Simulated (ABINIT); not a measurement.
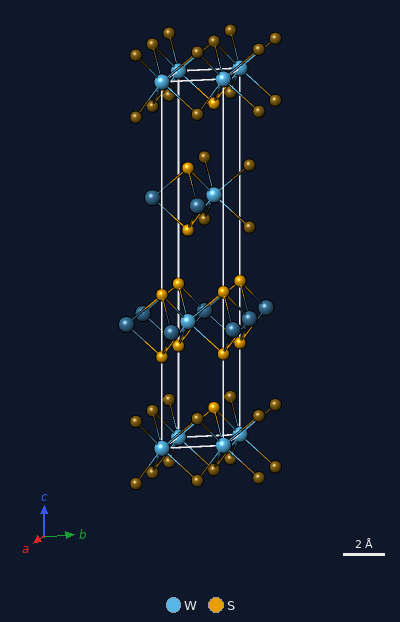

**Figure 1.** The structure (ball-and-stick view of the cell 3 times as large as that of the calculation, set on its symmetry axes, seen slightly off an axis; neighbours outside the cell are drawn fainter). An atom can appear more than once, as a periodic image. Near neighbours in the periodic cell (some may lie outside the picture): W has 6 S at 2.39 to 2.42 Å; S has 3 W at 2.39 to 2.42 Å.

# Optical-spectrum calculation, with input and output: WS2 (part 1 of 2)

System: WS2 (R3m, 3 atoms in the cell).
Method: Kohn-Sham DFT of a periodic cell, PBEsol, PseudoDojo NC SR PBEsol v0.4.1 standard, no spin polarisation (ABINIT 10.8.3).

The structure derives from an entry of the Crystallography Open Database.

**Input file**
```
ndtset 3

pp_dirpath "./"
pseudos "W.upf, S.upf"

acell 12.1459563582 12.1459563582 12.1459563582
rprim
     0.2456683906     0.1418367115     0.9589209504
    -0.2456683906     0.1418367115     0.9589209504
     0.0000000000    -0.2836734229     0.9589209504
ntypat 2
znucl 74 16
natom 3
typat 1 2 2
xred
            0.0            0.0            0.0
   0.5810000000   0.5810000000   0.5810000000
   0.7503000000   0.7503000000   0.7503000000

ecut 31.0

ngkpt 12 12 12
nshiftk 1
shiftk 0.0 0.0 0.0
istwfk *1

ixc -116133

occopt 1

nstep 80
diemac 6.0

iomode 3
prteig 0
prtebands 0

nband1 13
tolvrs1 1.0e-12
prtden1 1
prtwf1 0
kptopt1 1

iscf2 -2
getden2 1
nband2 25
nbdbuf2 4
tolwfr2 1.0e-12
nstep2 120
prtden2 0
kptopt2 1

optdriver3 8
wfk_task3 "wfk_optics_fullbz"
getwfk3 2
nband3 21
kptopt3 1
prtevk3 1
inclvkb3 2
```

**File optic.abi**
```
&FILES
 ddkfile_1 = 'runo_DS3_1_EVK.nc',
 ddkfile_2 = 'runo_DS3_2_EVK.nc',
 ddkfile_3 = 'runo_DS3_3_EVK.nc',
 wfkfile = 'runo_DS3_WFK.nc'
/
&PARAMETERS
 broadening = 0.005512,
 domega = 0.002,
 maxomega = 0.8,
 scissor = 0.000000,
 tolerance = 0.002
/
&COMPUTATIONS
 num_lin_comp = 2,
 lin_comp = 11,33,
 num_nonlin_comp = 2,
 nonlin_comp = 333,311
/
```

Command:
```bash
abinit run.abi > log 2>&1
optic optic.abi > optic.log 2>&1
```

**What the program printed**
```
.Version 10.8.3 of ABINIT
 DATASET    1 : space group R3 m (#160); Bravais hR (rhombohedral)
================================================================================
 Values of the parameters that define the memory need for DATASET  1.
     intxc =       0    ionmov =       0      iscf =       7    lmnmax =       8
     lnmax =       8     mgfft =      64  mpssoang =       4    mqgrid =    3001
     natom =       3  nloc_mem =       1    nspden =       1   nspinor =       1
    nsppol =       1      nsym =       6    n1xccc =    2501    ntypat =       2
    occopt =       1   xclevel =       2
       mpw =        2988          nfft =      262144          nkpt =         189
================================================================================
================================================================================

 DATASET    2 : space group R3 m (#160); Bravais hR (rhombohedral)
================================================================================
 Values of the parameters that define the memory need for DATASET  2.
     intxc =       0    ionmov =       0      iscf =      -2    lmnmax =       8
     lnmax =       8     mgfft =      64  mpssoang =       4    mqgrid =    3001
     natom =       3  nloc_mem =       1    nspden =       1   nspinor =       1
    nsppol =       1      nsym =       6    n1xccc =    2501    ntypat =       2
    occopt =       1   xclevel =       2
       mpw =        2988          nfft =      262144          nkpt =         189
================================================================================
================================================================================

 DATASET    3 : space group R3 m (#160); Bravais hR (rhombohedral)
================================================================================
 Values of the parameters that define the memory need for DATASET  3.
     intxc =       0    ionmov =       0      iscf =       7    lmnmax =       8
     lnmax =       8     mgfft =      64  mpssoang =       4    mqgrid =    3001
     natom =       3  nloc_mem =       1    nspden =       1   nspinor =       1
    nsppol =       1      nsym =       6    n1xccc =    2501    ntypat =       2
    occopt =       1   xclevel =       2
       mpw =        2988          nfft =      262144          nkpt =         189
================================================================================
================================================================================

--------------------------------------------------------------------------------
------------- Echo of variables that govern the present computation ------------
--------------------------------------------------------------------------------
 -outvars: echo values of preprocessed input variables --------
            acell      1.2145956358E+01  1.2145956358E+01  1.2145956358E+01 Bohr
              amu      1.83850000E+02  3.20660000E+01
           diemac      6.00000000E+00
             ecut      3.10000000E+01 Hartree
           getden1          0
           getden2          1
           getden3          0
           getwfk1          0
           getwfk2          0
           getwfk3          2
             iscf1          7
             iscf2         -2
             iscf3          7
                       outvar_i_n : Printing only first  50 k-points.
              ixc     -116133
           jdtset        1    2    3
                       outvar_i_n : Printing only first  50 k-points.
         kptrlatt       12    0    0      0   12    0      0    0   12
          kptrlen      7.16130612E+01
            natom           3
            nband1         13
            nband2         25
            nband3         21
           nbdbuf1          0
           nbdbuf2          4
           nbdbuf3          0
           ndtset           3
            ngfft          64      64      64
             nkpt         189
            nstep1         80
            nstep2        120
            nstep3         80
             nsym           6
           ntypat           2
        optdriver1          0
        optdriver2          0
        optdriver3          8
           prtden1          1
           prtden2          0
           prtden3          1
        prtebands           0
           prteig           0
           prtevk1          0
           prtevk2          0
           prtevk3          1
            prtwf1          0
            prtwf2          1
            prtwf3          1
            rprim      2.4566839060E-01  1.4183671150E-01  9.5892095040E-01
                      -2.4566839060E-01  1.4183671150E-01  9.5892095040E-01
                       0.0000000000E+00 -2.8367342290E-01  9.5892095040E-01
          spgroup         160
           tolvrs1     1.00000000E-12
           tolvrs2     0.00000000E+00
           tolvrs3     0.00000000E+00
           tolwfr1     0.00000000E+00
           tolwfr2     1.00000000E-12
           tolwfr3     0.00000000E+00
            typat      1  2  2
         wfk_task1          0
         wfk_task2          0
         wfk_task3          7
                       outvars : Printing only first  50 k-points.
           xangst      0.0000000000E+00  0.0000000000E+00  0.0000000000E+00
                      -1.4301773754E-16  3.7342975365E-10  1.0742689992E+01
                      -9.8231940722E-18  4.8224457907E-10  1.3873046990E+01
            xcart      0.0000000000E+00  0.0000000000E+00  0.0000000000E+00
                      -2.7026435511E-16  7.0567996167E-10  2.0300741941E+01
                      -1.8563146478E-17  9.1131018015E-10  2.6216259343E+01
             xred      0.0000000000E+00  0.0000000000E+00  0.0000000000E+00
                       5.8100000000E-01  5.8100000000E-01  5.8100000000E-01
                       7.5030000000E-01  7.5030000000E-01  7.5030000000E-01
            znucl       74.00000   16.00000

================================================================================

 chkinp: Checking input parameters for consistency, jdtset=   1.

 chkinp: Checking input parameters for consistency, jdtset=   2.

 chkinp: Checking input parameters for consistency, jdtset=   3.

================================================================================
== DATASET  1 ==================================================================

--- !DatasetInfo
iteration_state: {dtset: 1, }
dimensions: {natom: 3, nkpt: 189, mband: 13, nsppol: 1, nspinor: 1, nspden: 1, mpw: 2988, }
cutoff_energies: {ecut:  31.0, pawecutdg:  -1.0, }
electrons: {nelect:   2.60000000E+01, charge:   0.00000000E+00, occopt:   1.00000000E+00, tsmear:   1.00000000E-02, }
meta: {optdriver: 0, ionmov: 0, optcell: 0, iscf: 7, paral_kgb: 0, }
...

 Real(R)+Recip(G) space primitive vectors, cartesian coordinates (Bohr,Bohr^-1):
 R(1)=  2.9838776  1.7227425 11.6470120  G(1)=  0.1675672  0.0967450  0.0286196
 R(2)= -2.9838776  1.7227425 11.6470120  G(2)= -0.1675672  0.0967450  0.0286196
 R(3)=  0.0000000 -3.4454850 11.6470120  G(3)=  0.0000000 -0.1934899  0.0286196
 Unit cell volume ucvol=  3.5922549E+02 bohr^3
 Angles (23,13,12)=  2.84426739E+01  2.84426739E+01  2.84426739E+01 degrees

 getcut: wavevector=  0.0000  0.0000  0.0000  ngfft=  64  64  64
         ecut(hartree)=     31.000   => boxcut(ratio)=   2.10245

--- Pseudopotential description ------------------------------------------------
- pspini: atom type   1  psp file is ./W.upf
  74.00000  14.00000  180301                  znucl, zion, pspdat
12 -116133 3 -1 1396                          pspcod,pspxc,lmax,lloc,mmax
     nproj     2     2     2     2

- pspini: atom type   2  psp file is ./S.upf
  16.00000   6.00000  180301                  znucl, zion, pspdat
12 -116133 2 -1 1146                          pspcod,pspxc,lmax,lloc,mmax
     nproj     2     2     2     0

   7.52712581E+02                                ecore*ucvol(ha*bohr**3)
--------------------------------------------------------------------------------

================================================================================

--- !BeginCycle
iteration_state: {dtset: 1, }
solver: {iscf: 7, nstep: 80, nline: 4, wfoptalg: 0, }
tolerances: {tolvrs: 1.00E-12, }
...

     iter   Etot(hartree)      deltaE(h)  residm     vres2
 ETOT  1  -97.823866604440    -9.782E+01 9.151E-02 5.872E+02
 ETOT  2  -97.769290167555     5.458E-02 4.161E-02 7.910E+03
 ETOT  3  -97.954793646012    -1.855E-01 1.778E-03 2.919E+02
 ETOT  4  -97.963772703109    -8.979E-03 2.298E-04 3.402E+01
 ETOT  5  -97.964367391019    -5.947E-04 2.349E-05 2.998E+00
 ETOT  6  -97.964423518291    -5.613E-05 2.283E-06 1.447E-01
 ETOT  7  -97.964427084797    -3.567E-06 4.255E-07 1.866E-02
 ETOT  8  -97.964427485807    -4.010E-07 6.144E-08 1.133E-04
 ETOT  9  -97.964427497450    -1.164E-08 1.238E-08 9.871E-06
 ETOT 10  -97.964427498505    -1.055E-09 3.180E-09 3.237E-06
 ETOT 11  -97.964427498810    -3.053E-10 6.430E-10 2.777E-07
 ETOT 12  -97.964427498839    -2.899E-11 1.820E-10 1.065E-08
 ETOT 13  -97.964427498842    -3.368E-12 3.624E-11 1.333E-09
 ETOT 14  -97.964427498842     7.105E-13 9.992E-12 7.288E-10
 ETOT 15  -97.964427498844    -2.387E-12 2.018E-12 1.065E-11
 ETOT 16  -97.964427498846    -2.260E-12 5.578E-13 2.510E-12
 ETOT 17  -97.964427498843     3.382E-12 1.124E-13 3.857E-13

 At SCF step   17       vres2   =  3.86E-13 < tolvrs=  1.00E-12 =>converged.

 Cartesian components of stress tensor (hartree/bohr^3)
  sigma(1 1)=  3.41976526E-05  sigma(3 2)= -2.03952900E-13
  sigma(2 2)=  3.41976507E-05  sigma(3 1)=  0.00000000E+00
  sigma(3 3)= -7.19923342E-07  sigma(2 1)=  0.00000000E+00
```
